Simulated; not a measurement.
A series of calculations on Bi2Pd

### Relaxation

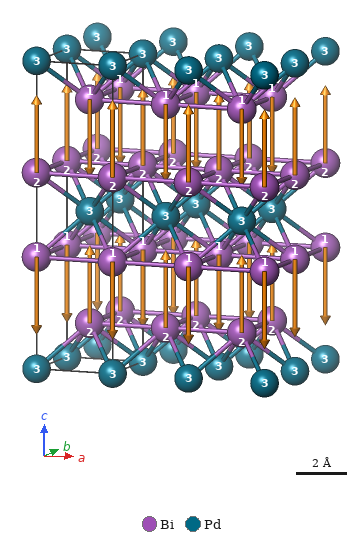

A relaxation of a crystal of Bi$_{2}$Pd (set up in I4/mmm). The starting structure is drawn; orange arrows show the displacements (the part carried along by the change of the cell is left out), 100 times their true length.

A ball-and-stick model of the conventional cell (2 times the calculation's cell), repeated 3 × 2 × 1 with one cell outlined, seen slightly off an axis. Lengths and directions refer to the drawn axes.

Case: relaxed at 3 GPa.

All numbers below come from DFT PBEsol, scalar-relativistic, plane waves, PAW. Settings: plane-wave cutoff 420 eV; k-point mesh 18 × 18 × 18; occupations gaussian; smearing width 0.1 eV; target pressure 3 GPa; no spin polarisation; cell and atoms relaxed; force threshold 0.008 eV/Å; at most 50 steps.

> Which element moves most?

Bismuth: up to 0.032 Å, against 0.000 Å for palladium.

> Describe the change and its energy.

After 3 accepted moves (5 points after the start) the energy has risen by 2.8 meV per atom. With the target pressure of 3 GPa, the enthalpy E + pV changes by −2.3 meV per atom. The largest force component goes from 0.18 to 0.0022 eV/Å. Pressure: 2.75 GPa at the start and 3.01 GPa at the end. The line search rejected the trial step at point 1 of the run, counted from 0. At 1 point the geometry stayed and the basis and grid were re-selected for the new cell (energy shift of 0.1 meV per atom at most each time). The largest moves relative to the cell, 0.032 Å, are those of Bi1 and Bi2. Bi1 goes along −c. Pd stays in place. Cell: a = b 3.328 → 3.326 Å (−0.1 %), c 12.680 → 12.545 Å (−1.1 %). Volume −1.2 %. Among the contacts that change: Bi1–Pd3 2.925 → 2.932 Å. The space group stays I4/mmm (No. 139). The run took 4.4 min on 1 thread of Arm Neoverse V2, on a shared host, peak memory 0.93 GiB.

### Relaxation

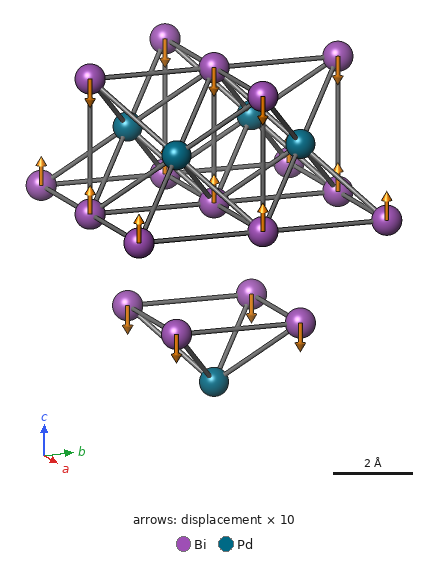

This is a relaxation of crystalline Bi2Pd (set up in I4/mmm). The starting structure is drawn; orange arrows show the displacements (the part carried along by the change of the cell is left out), magnified 10 times.

Style: ball-and-stick. Shown: the atoms within 5.0 Å of the atom that moves most (axes of the conventional cell (2 times the calculation's cell)), slightly off an axis. Lengths and directions refer to the drawn axes.

Case: relaxed at -3 GPa.

The calculation used DFT PBEsol, scalar-relativistic, plane waves, PAW.

Input file:
```yaml
crystal:
  lattice:
    - [-1.6958957251, 1.6958957251, 6.4606797541]
    - [1.6958957251, -1.6958957251, 6.4606797541]
    - [1.6958957251, 1.6958957251, -6.4606797541]
  atoms:
    - { symbol: Bi, position: [0.3630300053, 0.3630300053, 0.0] }
    - { symbol: Bi, position: [0.6369699947, 0.6369699947, 0.0] }
    - { symbol: Pd, position: [0.0, 0.0, 0.0] }
basis:
  ecutwfc: 420
kpoints:
  mp_grid: { grid: [18, 18, 18] }
hamiltonian:
  xc: pbesol
scf:
  occupations: { method: gaussian, width: 0.1 }
output:
  forces: true
  stress: true
  eigenvalues: true
  write_density: true
  write_potential: true
  elf: true
  volumetric_format: npy
relax:
  adjacent_minimum: "off"
  f_tol: 0.008
  max_steps: 50
  cell: { stress_tol: 0.08, p_target: -3.0 }
```

Command:
```bash
dft run input.yaml --threads 1 --pin off --max-ram 2560MiB --backend cpu --events-out ev --progress --plain --runs-dir out
```

Question: Which element moves most?

Answer: Bismuth: up to 0.077 Å, against 0.000 Å for palladium.

Question: Describe the change and its energy.

Answer: Over 5 accepted moves (6 points after the start) the energy rises by 11.9 meV per atom. With the target pressure of -3 GPa, the enthalpy E + pV changes by −5.3 meV per atom. The largest force component goes from 0.16 to under 0.0001 eV/Å. Pressure: −2.39 GPa at the start and −3.00 GPa at the end. The SCF was repeated once at an unchanged geometry on a basis and grid sized afresh for the cell, which shifted the energy by 0.2 meV per atom at most. The largest moves relative to the cell, 0.077 Å, are those of Bi1 and Bi2. Bi1 goes along +c. Pd stays in place. The drawn cell changes as follows: a = b 3.392 → 3.398 Å (+0.2 %), c 12.921 → 13.347 Å (+3.3 %); the volume changes by +3.7 %. Some distances before and after: Bi1–Bi2 3.540 → 3.501 Å, Bi1–Pd3 2.981 → 2.973 Å, Bi1–Bi1 3.392 → 3.398 Å. The space group stays I4/mmm (No. 139). Cost: 7 min on 1 thread of Arm Neoverse V2, on a shared host, peak memory 0.99 GiB.

### Series

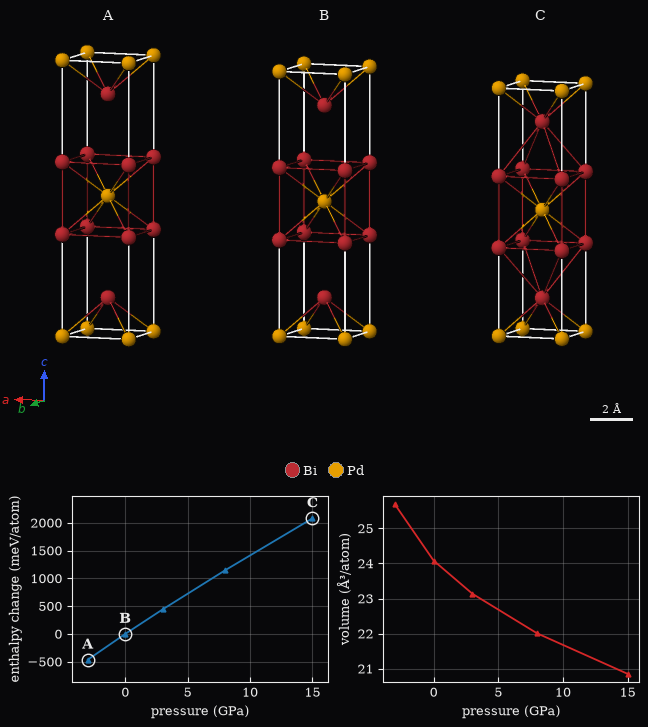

Members of a series of calculations on crystalline Bi2Pd (set up in I4/mmm), marked on the first curve. Style: ball-and-stick. Shown: the conventional cell (2 times the calculation's cell), from a free direction. Lengths and directions refer to the drawn axes.

Theory: DFT PBEsol, scalar-relativistic, plane waves, PAW. (plane-wave cutoff 420 eV; k-point mesh 18 × 18 × 18; occupations gaussian; smearing width 0.1 eV; no spin polarisation)

### Describe the series.

The structure is relaxed at several pressures. A (pressure −3.0 GPa): enthalpy change −464 meV/atom, volume 25.69 Å³ per atom. B (pressure 0.0 GPa): enthalpy change 0.0 meV/atom, volume 24.08 Å³ per atom. C (pressure 15.0 GPa): enthalpy change 2080 meV/atom, volume 20.85 Å³ per atom. The rest compares A with C. The drawn cell changes as follows: a = b 3.398 → 3.231 Å (−4.9 %), c 13.347 → 11.986 Å (−10.2 %); the volume changes by −18.8 %. Some distances before and after: Bi–Bi 3.979 → 3.415 Å, Bi–Bi 3.398 → 3.231 Å, Bi–Pd 2.973 → 2.864 Å.
